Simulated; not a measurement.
```
Zr S
1.0
     3.69138    0.00000    0.00000
    -1.84569    3.19683    0.00000
     0.00000    0.00000    6.04108
Zr S
1 2
Direct
  0.00000 0.00000 0.00000
  0.33333 0.66667 0.23791
  0.66667 0.33333 0.76209
```

Space group P-3m1; a cell that goes back to a database of computed crystals (as listed there, or changed since), not necessarily the ambient phase; computed pressure about 4 GPa in this cell.

These are results of an electronic-structure code, Kohn-Sham DFT of a periodic cell, BLYP, built-in PAW, not measurements.

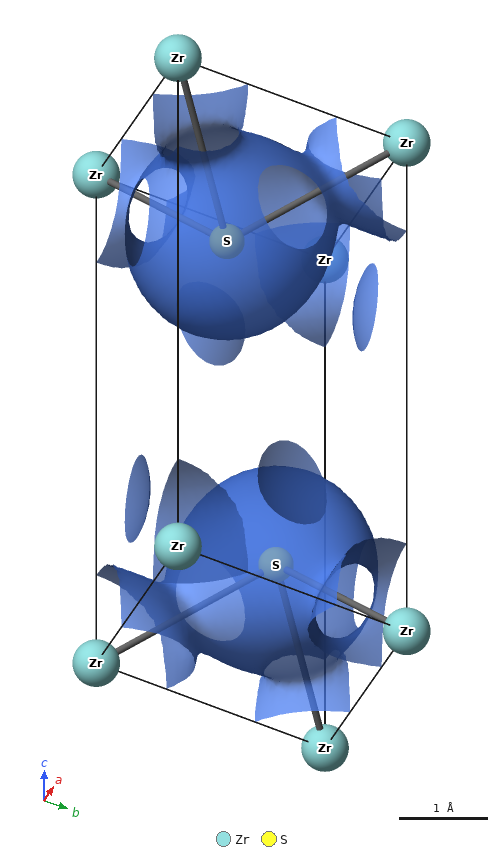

ZrS₂. Isosurface of the valence electron density at 0.3 e/Å³ (blue), seen at an oblique angle. Sticks mark near contacts.

The density is the valence pseudo-density of a PAW calculation; it isn't the true density close to the nuclei.

Which contacts does the surface bridge?

Answer. At this value the density is joined into sheets; it holds about 80 % of the electrons treated as valence (semicore included). It bridges the sampled Zr–S (2.57 Å) contacts, where the density stays above the isovalue. On the grid the lowest density along these lines, outside the cores, is 0.43 e/Å³ (Zr–S, 2.57 Å).

Does the calculation give a band gap?

Answer. It is gapped, with a Kohn–Sham gap of 1.2 eV on the k-point mesh (the band edges may lie off the mesh, which would make the gap smaller).

Cost: the run behind this (3 atoms in its input) took 2 s on 2 threads of Arm Neoverse V1, with a peak memory of 0.31 GiB. Launch command: `dft run input.yaml --threads 2 --pin off --max-ram 5632MiB --backend cpu --events-out ev --progress --plain --runs-dir out`. The host was shared, so the time is rough. The program was a development build.
